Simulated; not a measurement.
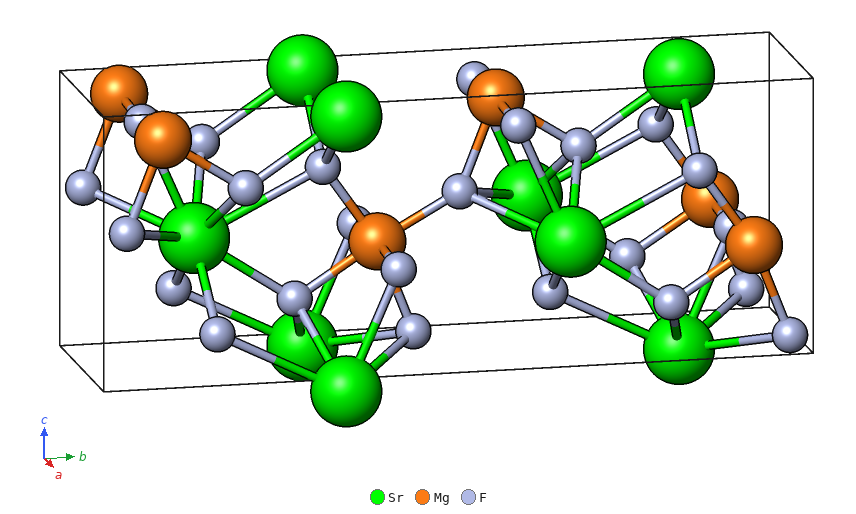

Ball-and-stick drawing of the structure, looking slightly off an axis. Lines trace the edges of the conventional unit cell. Cell: a = 3.98 Å, b = 14.64 Å, c = 5.70 Å, α = 90.00°, β = 90.00°, γ = 90.00°.

Note that this is a measured structure from the Crystallography Open Database, scaled to 103.1 % of the listed volume, and that it hasn't been relaxed. The program was used for an electronic-structure calculation on it.

What is this?

The solid is SrMgF$_{4}$. Symmetry: Cmc2_1 (No. 36), base-centred orthorhombic lattice. Atoms per cell: 24 (4 Sr, 4 Mg, 16 F). About every Sr there are nine F at about 2.5 to 3.0 Å. About every Mg there are six F in a distorted octahedral arrangement at about 1.9 to 2.0 Å. Neighbours within bonding distance: F 3 to 4 (mean 3.8). With all bonds counted the structure is a three-dimensional framework. Leaving out the bonds to Sr, what remains is MgF4 layers parallel to (010).

Setup: DFT, PAW plane waves, r2SCAN; plane waves up to 500 eV, k-points about 0.23 Å⁻¹ apart, Fermi-Dirac smearing of 0.1 eV, no spin polarisation.

Predict the gap.

An insulator at this level, with a gap of 7.51 eV on the k-mesh.

What net charge does each kind of atom have (Bader)?

Sr +1.75 e; Mg +1.79 e; F -0.89 e.

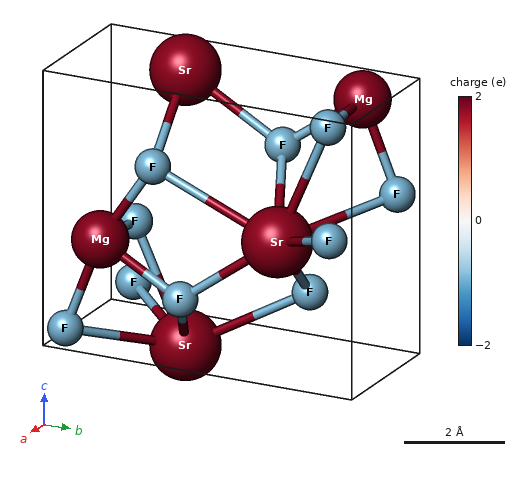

The atoms coloured by those charges. The run's cell of 12 atoms is drawn, so axes and origin can differ from the first picture.

Is the structure in equilibrium?

No. The largest force is 0.17 eV/Å, on F. The pressure is -2.9 GPa, so the cell would contract.

The run behind this (12 atoms in its input) took 4.6 min on one thread (processor not recorded). The program was a development build.
